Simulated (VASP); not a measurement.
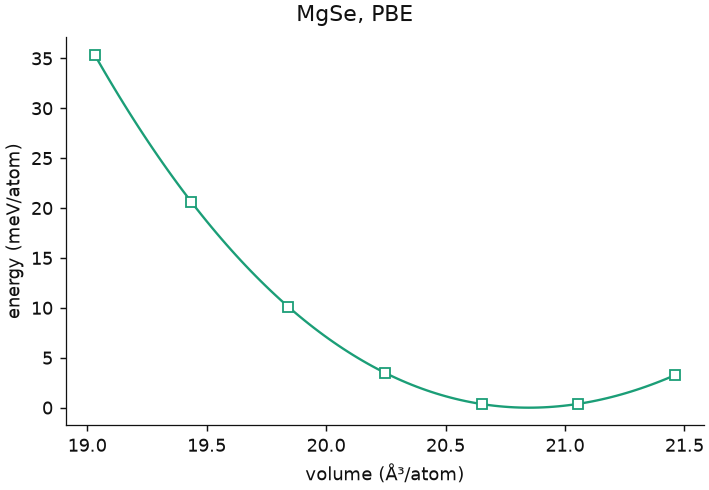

The figure shows the energy against volume for MgSe, space group Fm-3m (No. 225).

Structure:
```yaml
crystal:
  lattice:
    - [0.00000, 2.72550, 2.72550]
    - [2.72550, 0.00000, 2.72550]
    - [2.72550, 2.72550, 0.00000]
  atoms:
    - { symbol: Se, position: [0.50000, 0.50000, 0.50000] }
    - { symbol: Mg, position: [0.00000, 0.00000, 0.00000] }
```

Calculation (VASP 6.6.1): plane-wave DFT, no spin polarisation; energies at scaled volumes of the given cell, shape and fractions fixed, counted from the fit's minimum, third-order Birch-Murnaghan fit. Level: PBE.

- k mesh: 8×8×8
- occupations: Fermi–Dirac
- smearing width: 0.05 eV
- potentials: VASP PAW PBE potentials, recommended
- wave cutoff: 520 eV

This calculation gives: equilibrium volume 20.85 Å³/atom and bulk modulus 61.2 GPa.

Now Se is replaced by Te on all its sites, which gives MgTe in the same structure. What happens?

The equilibrium volume rises from 20.85 to 26.64 Å³/atom (+28 %) and the bulk modulus falls from 61.2 to 46.5 GPa (−24 %).

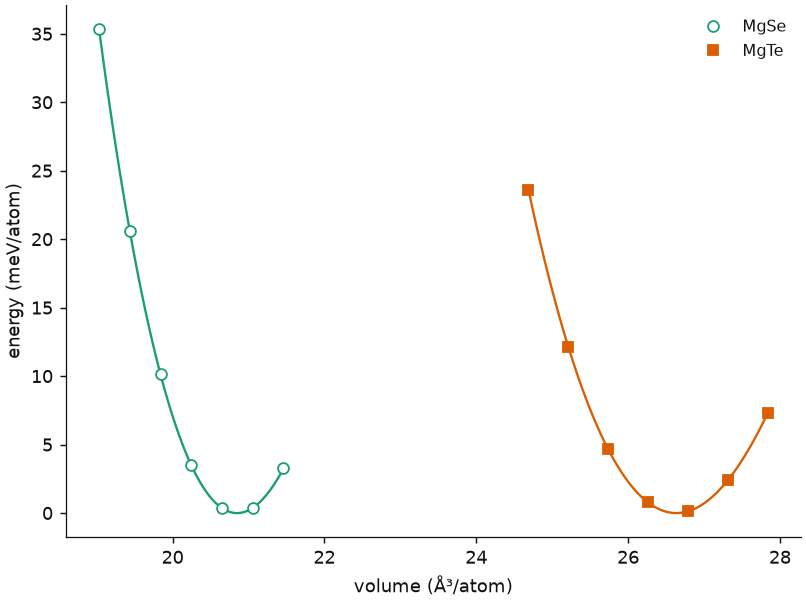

The two results together.

V0 and the bulk modulus come from third-order Birch–Murnaghan fits.

Wall-clock times with 2 atoms in the input: PBE single point (2 runs), 12 to 24 s each; PBE equation of state (13 runs), 9.9 s to 2.3 min each. They ran on one MPI rank of AMD EPYC 7R43 (Zen 3) or AMD EPYC 9R45 (Zen 5). Launch command: `mpirun -np 1 vasp_std > vasp.out`. This isn't a like-for-like benchmark. The hosts were shared with other jobs.
